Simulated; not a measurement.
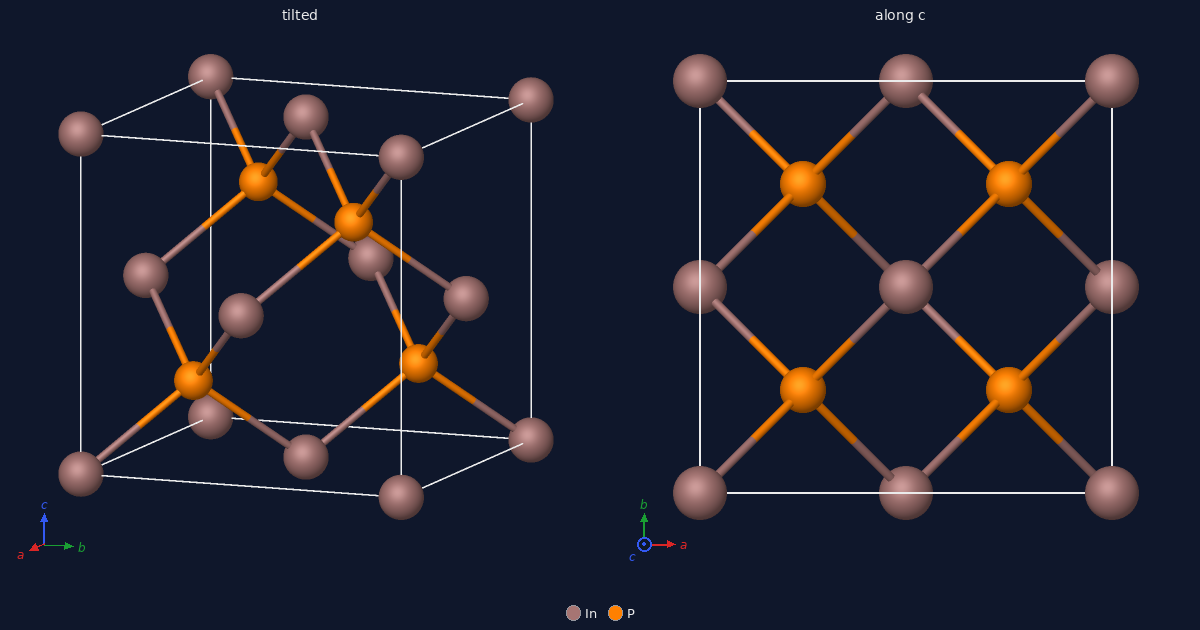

Ball-and-stick representation of a periodic structure, projected slightly off an axis and along the c axis. The conventional unit cell is drawn as a box. Cell: a = 5.91 Å, b = 5.91 Å, c = 5.91 Å, α = 90.00°, β = 90.00°, γ = 90.00°.

The structure comes from a structure as deposited in the Crystallography Open Database. Earlier steps of the study may have refined or changed the cell and positions. It went into a calculation with the program.

### Give a description of the structure.

Formula: InP. Space group F-43m (No. 216), lattice face-centred cubic. Structure type: zinc blende (sphalerite type). The cell comprises 4 formula units: 4 In, 4 P. Each In atom has four P in a tetrahedral arrangement at about 2.6 Å around it. P bonds to four In in a tetrahedral arrangement at about 2.6 Å. The bonds build a three-dimensional framework.

The calculation: unnamed code, DFT r2SCAN, scalar-relativistic, plane waves, PAW, with an energy cutoff of 500 eV, k-points about 0.23 Å⁻¹ apart, Gaussian smearing of 0.02 eV, no spin polarisation.

### Predict the gap.

A semiconductor at this level, with a gap of 1.03 eV, direct.

### What does a Bader analysis give?

In +0.97 e; P -0.97 e.

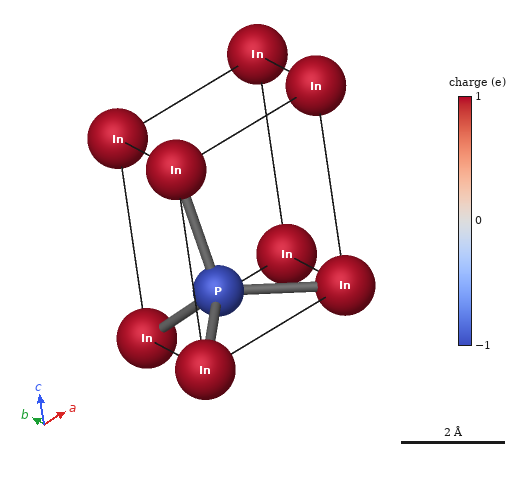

The atoms coloured by those charges. The run's cell of 2 atoms is drawn, so axes and origin can differ from the first picture.

### Has the structure come to rest?

Yes. All forces vanish to within 0.01 eV/Å. The pressure is 0.0 GPa, close to zero.

A run of the r2SCAN single point behind this (2 atoms in its input) took 33 s (wall time) on one thread of Arm Neoverse V2. The command was `dft run input.yaml --threads 1 --pin off --max-ram 2560MiB --backend cpu --events-out ev --progress --plain --runs-dir out`. The host was shared, so the time is rough. The program was a development build.
